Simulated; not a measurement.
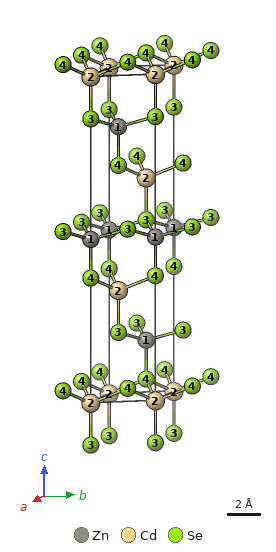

Reference structure: crystalline ZnCdSe2 (built on the database structure type) at its r2SCAN-relaxed geometry. The picture is a ball-and-stick view of the conventional cell (3 times the calculation's cell), seen slightly off an axis. Lengths and directions refer to the drawn axes.

Computed with DFT, HSE06, plane waves, PAW. Set-up: plane-wave cutoff 420 eV; k-point mesh 6 × 6 × 6; occupations fixed; no spin polarisation.

Now this is done to it. All lengths are scaled by +3.7 % (volume +11.6 %). The atoms were relaxed with r2SCAN under that strain, and this is a single point on that geometry.

Predict the response.

It costs 39.0 meV per atom. The pressure goes from 0.6 to −4.3 GPa. The principal stresses (compression positive) are −4.6 GPa along c and −4.2 GPa across it. The largest force is 0.086 eV/Å, on Se4, along −c. Among the bonded contacts that change: Cd–Se 2.644 → 2.753 Å, Se–Zn 2.513 → 2.617 Å, Cd–Se 2.614 → 2.698 Å, Se–Zn 2.445 → 2.527 Å. The space group stays R3m (No. 160).

Drawn alike, the variant:

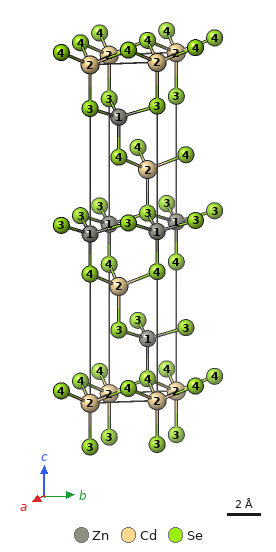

Cost: of two timed runs behind this (HSE06 single point; inputs of 4 atoms), the shorter needed 4.4 min of wall time and the longer 5.1 min, on 4 threads of Arm Neoverse V1. Launch command: `dft run input.yaml --threads 4 --pin off --max-ram 4608MiB --backend cpu --events-out ev --progress --plain --runs-dir out`. The hosts were shared, and the program was a development build.
